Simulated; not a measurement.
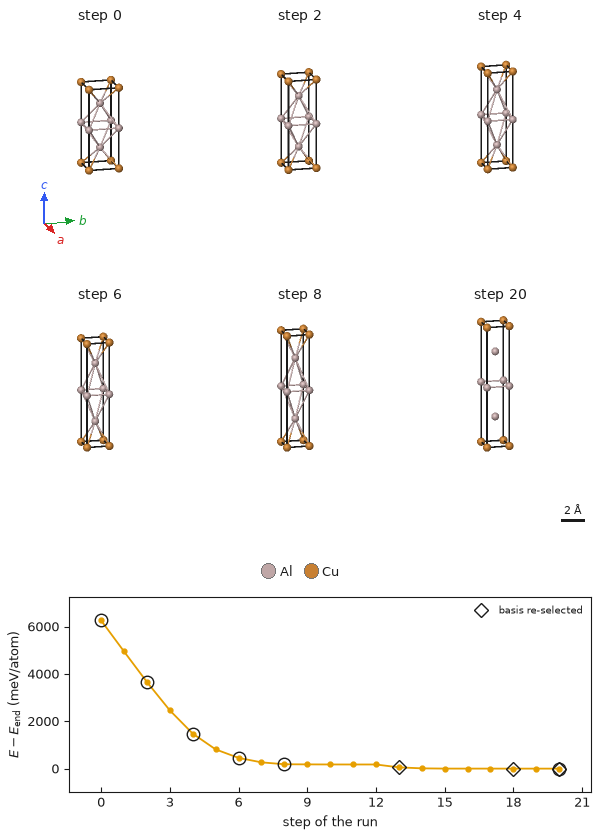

Frames of a relaxation of a crystal of Al₃Cu (set up in P4/mmm), marked on the history of the run. A ball-and-stick model of the cell of the calculation, seen slightly off an axis.

Case: relaxed kmesh: [1, 1, 1] Gamma-centred.

Level of theory: DFT PBEsol, scalar-relativistic, plane waves, PAW. Settings: plane-wave cutoff 420 eV; k-point mesh 1 × 1 × 1; occupations gaussian; smearing width 0.1 eV; no spin polarisation; cell and atoms relaxed; force threshold 0.01 eV/Å; at most 60 steps.

What happens along the run?

After 17 accepted moves (20 points after the start) the energy has fallen by 6256 meV per atom. The largest force component goes from 4.9 to under 0.0001 eV/Å. Pressure: −13.08 GPa at the start and 0.00 GPa at the end. The SCF was repeated 3 times at an unchanged geometry on a basis and grid sized afresh for the cell, which shifted the energy by 121 meV per atom at most. The largest moves relative to the cell, 0.027 Å, are those of Al atoms. Cu stays in place. The volume changes by −17.1 %, with a = b 2.778 → 2.076 Å (−25.3 %), c 7.513 → 11.160 Å (+48.5 %). Near-neighbour distances that change, for instance: Al–Al 2.778 → 2.076 Å, Cu–Cu 2.778 → 2.076 Å, Al–Al 2.845 → 3.367 Å, Al–Cu 2.597 → 2.942 Å. The space group stays P4/mmm (No. 123). The run may lie on a higher electronic state than the lowest, so the end point isn't shown to be the ground-state structure. Energy changes below include the shifts from bases selected anew. From step 0 to 2: Al atoms move most (0.10 Å), volume −4.6 %, energy −2598 meV per atom. From step 2 to 4: volume −12.4 %, energy −2180 meV per atom. From step 4 to 6: Al atoms move most (0.06 Å), volume −14.4 %, energy −1024 meV per atom. From step 6 to 8: Al atoms move most (0.10 Å), volume +7.8 %, energy −269 meV per atom. From step 8 to 20: volume +7.5 %, energy −184 meV per atom.

| step | E − E(0), meV/atom | largest force component, eV/Å | pressure, GPa | volume, Å³/atom | note |
| --- | --- | --- | --- | --- | --- |
| 0 | 0.00 | 4.9344 | -13.08 | 14.500 |  |
| 1 | -1308.15 | 3.0616 | -19.24 | 14.340 |  |
| 2 | -2598.06 | 1.3778 | -23.18 | 13.838 |  |
| 3 | -3795.08 | 0.2201 | -23.07 | 13.065 |  |
| 4 | -4777.66 | 0.6032 | -15.58 | 12.123 |  |
| 5 | -5442.88 | 1.3593 | 3.15 | 11.144 |  |
| 6 | -5802.15 | 2.0042 | 29.08 | 10.371 |  |
| 7 | -5990.37 | 0.7845 | 23.22 | 10.533 |  |
| 8 | -6071.35 | 0.4014 | 3.04 | 11.179 |  |
| 9 | -6076.45 | 0.4209 | 2.01 | 11.208 |  |
| 10 | -6080.00 | 0.1007 | -0.92 | 11.333 |  |
| 11 | -6080.85 | 0.0014 | 0.17 | 11.283 |  |
| 12 | -6080.85 | 0.0001 | 0.00 | 11.289 |  |
| 13 | -6202.23 | 0.0594 | 8.88 | 11.289 | same geometry, new basis |
| 14 | -6244.07 | 0.0392 | 3.39 | 11.676 |  |
| 15 | -6254.19 | 0.1180 | -0.91 | 12.073 |  |
| 16 | -6254.98 | 0.0116 | -0.05 | 12.009 |  |
| 17 | -6254.99 | 0.0002 | -0.01 | 12.010 |  |
| 18 | -6255.65 | 0.0025 | 0.08 | 12.010 | same geometry, new basis |
| 19 | -6255.65 | 0.0000 | 0.00 | 12.019 |  |
| 20 | -6255.65 | 0.0000 | 0.00 | 12.019 | same geometry, new basis |

Limits of the set-up: the k-point mesh may be coarse for a cell with partly filled bands.

The PBEsol cell relaxation behind this (4 atoms in its input) took 15 s of wall time on one thread of virtual AMD Turin (Zen 5), with a peak memory of 0.34 GiB. Launch command: `dft run input.yaml --threads 1 --pin off --max-ram 2560MiB --backend cpu --events-out ev --progress --plain --runs-dir out`. The host was shared, so the time is rough. The program was a development build.
